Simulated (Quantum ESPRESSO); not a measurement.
## Energy of AlFe along an even scaling of the cell

System: AlFe (Pm-3m, 2 atoms in the cell).
Method: Kohn-Sham DFT of a periodic cell, PBEsol, GBRV 1.5 PBEsol, spin-polarised (Quantum ESPRESSO 7.5).

The 7 runs differ only in the geometry, by an even scaling of the cell at fixed fractional positions. The structure derives from an entry of the Crystallography Open Database.

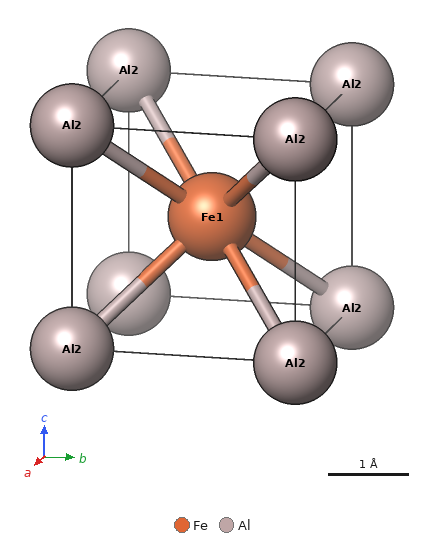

Figure 1. The structure of run 4 (ball-and-stick view of the cell of the calculation, seen slightly off an axis; atoms are numbered from 1 in the order of the input). An atom can appear more than once, as a periodic image.

## Input file of run 4
```
&CONTROL
  calculation = 'scf'
  prefix = 'pwscf'
  outdir = './tmp'
  pseudo_dir = './pseudo'
  tprnfor = .true.
  tstress = .true.
  disk_io = 'low'
/
&SYSTEM
  ibrav = 0
  nat = 2
  ntyp = 2
  ecutwfc = 56
  ecutrho = 448
  nbnd = 19
  occupations = 'smearing'
  smearing = 'fd'
  degauss = 0.00367493
  nspin = 2
  starting_magnetization(1) = 0.1875
  starting_magnetization(2) = 0
/
&ELECTRONS
  conv_thr = 4d-10
  electron_maxstep = 120
  mixing_beta = 0.3
/
ATOMIC_SPECIES
Fe    55.8450 fe_pbesol_v1.5.uspp.F.UPF
Al    26.9815 al_pbesol_v1.uspp.F.UPF
CELL_PARAMETERS angstrom
   2.9100000000    0.0000000000    0.0000000000
   0.0000000000    2.9100000000    0.0000000000
   0.0000000000    0.0000000000    2.9100000000
ATOMIC_POSITIONS crystal
Fe     0.5000000000    0.5000000000    0.5000000000
Al     0.0000000000    0.0000000000    0.0000000000
K_POINTS automatic
9 9 9 0 0 0
```

## File pp_density.in of run 4
```
&INPUTPP
  prefix = 'pwscf'
  outdir = './tmp'
  filplot = 'density.dat'
  plot_num = 0
/
&PLOT
  nfile = 1
  filepp(1) = 'density.dat'
  iflag = 3
  output_format = 6
  fileout = 'density.cube'
/
```

## File pp_potential.in of run 4
```
&INPUTPP
  prefix = 'pwscf'
  outdir = './tmp'
  filplot = 'potential.dat'
  plot_num = 11
/
&PLOT
  nfile = 1
  filepp(1) = 'potential.dat'
  iflag = 3
  output_format = 6
  fileout = 'potential.cube'
/
```

## File pp_spin.in of run 4
```
&INPUTPP
  prefix = 'pwscf'
  outdir = './tmp'
  filplot = 'spin.dat'
  plot_num = 6
/
&PLOT
  nfile = 1
  filepp(1) = 'spin.dat'
  iflag = 3
  output_format = 6
  fileout = 'spin.cube'
/
```

Command:
```bash
OMP_NUM_THREADS=1 mpirun -n 2 pw.x -nk 2 -in pw.in > pw.out
OMP_NUM_THREADS=1 mpirun -n 1 pp.x -in pp_density.in > pp_density.out
OMP_NUM_THREADS=1 mpirun -n 1 pp.x -in pp_potential.in > pp_potential.out
OMP_NUM_THREADS=1 mpirun -n 1 pp.x -in pp_spin.in > pp_spin.out
```

Run 6 has the same physical settings and fractional positions; its lattice vectors (Å) are:
```
   2.948294    0.000000    0.000000
   0.000000    2.948294    0.000000
   0.000000    0.000000    2.948294
```

## Results, with one run withheld

| run | volume per atom (Å³) | free energy per atom, from the lowest run given (meV) | pressure (GPa) |
| --- | --- | --- | --- |
| 1 | 11.582 | 0.00 | −1.26 |
| 2 | 11.828 | 4.81 | −4.94 |
| 3 | 12.075 | 15.03 | −8.28 |
| 4 | 12.321 | 30.05 | −11.24 |
| 5 | 12.568 | 49.38 | −13.85 |
| 6 | 12.814 | ? | ? |
| 7 | 13.060 | 98.93 | −18.15 |

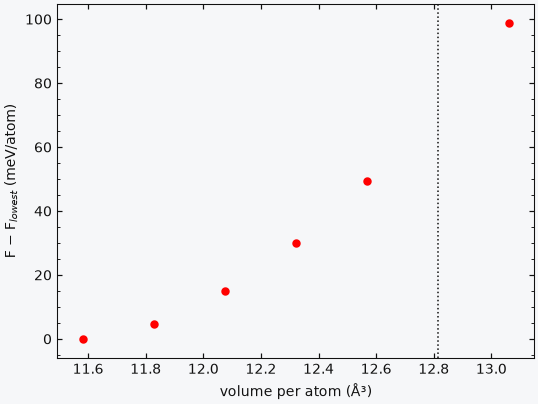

Figure 2. Free energy per atom of the runs given; the dotted line marks run 6.

What should run 6 give?

A cubic polynomial in V^(−2/3) (the Birch–Murnaghan form), fitted to the 6 runs given, misses them by at most 0.01 meV per atom. With x = V^(−2/3) − 0.18846 Å⁻², it reads F = 23.512 − 6117.8 x + 3.8968e+05 x² + 4.3072e+05 x³ (meV per atom). At run 6 it gives 72.47 meV per atom, and the run itself gives 72.51. The slope of the fit gives a pressure −dF/dV of −16.18 GPa there, and the run prints −16.17 GPa. The fit has no minimum inside this range.

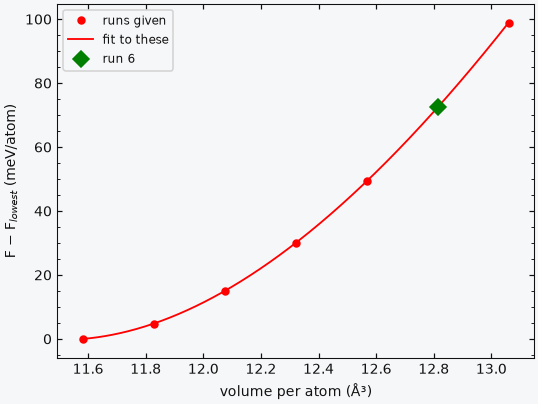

Figure 3. The fit and the withheld run.

## Some lines of the output (run 6)
```
[...]
     total energy              =    -256.90029618 Ry
     total energy              =    -256.90030436 Ry
     total energy              =    -256.90039305 Ry
     total energy              =    -256.90038501 Ry
     total energy              =    -256.90042248 Ry
     total energy              =    -256.90042260 Ry
     total energy              =    -256.90042259 Ry
     total energy              =    -256.90042257 Ry
     total energy              =    -256.90042262 Ry
     the Fermi energy is    12.6007 ev
!    total energy              =    -256.90042263 Ry
     The total energy is F=E-TS. E is the sum of the following terms:
     Computing stress (Cartesian axis) and pressure
          total   stress  (Ry/bohr**3)                   (kbar)     P=     -161.71
```

Time and hardware: 7 timed runs behind this (PBEsol single point; inputs of 2 atoms) took 12 to 57 s of wall time each (median 23 s), on 2 MPI ranks of Intel Xeon Platinum 8488C (Sapphire Rapids). The hosts were shared, so the times are rough.
